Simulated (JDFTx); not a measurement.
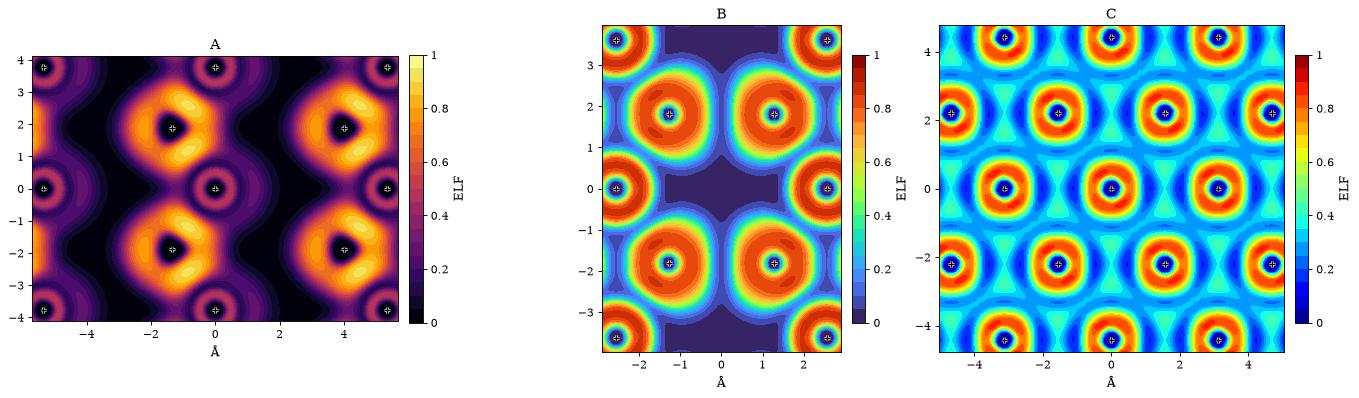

The ELF of 3 systems, each on a plane through atoms (crosses mark nuclei in the plane).

These are results of JDFTx, Kohn-Sham DFT of a periodic cell, PBEsol, PseudoDojo-SR-PBEsol-0.4.1-standard, not measurements.

System 1: Mo, the (011̄) plane of the conventional cell. Space group Im-3m; a cell that goes back to a database of computed crystals (as listed there, or changed since), not necessarily the ambient phase.

System 2: HfO₂, the (101) plane of the conventional cell. Space group Fm-3m; computed pressure about −13 GPa in this cell.

System 3: GaP, the (101) plane of the conventional cell. Space group F-43m; computed pressure about 5 GPa in this cell.

```
CELL_PARAMETERS angstrom
5.33923 0.00000 0.00000
0.00000 0.00000 -5.33923
0.00000 5.33923 0.00000
ATOMIC_POSITIONS crystal
Ga 0.50000 0.50000 0.00000
Ga 0.00000 0.50000 0.50000
Ga 0.00000 0.00000 0.00000
Ga 0.50000 0.00000 0.50000
P 0.75000 0.75000 0.25000
P 0.25000 0.75000 0.75000
P 0.25000 0.25000 0.25000
P 0.75000 0.25000 0.75000
```

### Match each panel to its system.

Panel A is system 3, GaP: the plane holds Ga and P. Ga–P (2.31 Å): the ELF peaks at about 0.90 in the valence shell of P, 0.9 Å from its nucleus, and is about 0.75 at the midpoint. Panel B is system 2, HfO₂: the plane holds Hf and O. Hf–O (2.21 Å): the ELF peaks at about 0.85 in the valence shell of O, 0.6 Å from its nucleus, and drops to about 0.15 between the two atoms: no shared electron pair shows on this line. Panel C is system 1, Mo: the plane holds Mo. Mo–Mo (2.71 Å): the ELF is about 0.30 at the midpoint.

Wall time of the runs: PBEsol equation of state (2 runs), 21 s to 1.8 min each; PBEsol single point (3 atoms), 91 s. They ran on one thread of Arm Neoverse V1 or Arm Neoverse V2. Launch command of the longest: `jdftx -c 1 -i GaP.in -o GaP.out`. The times give a sense of scale, and aren't a controlled comparison. The hosts were shared with other jobs, which can slow a run.
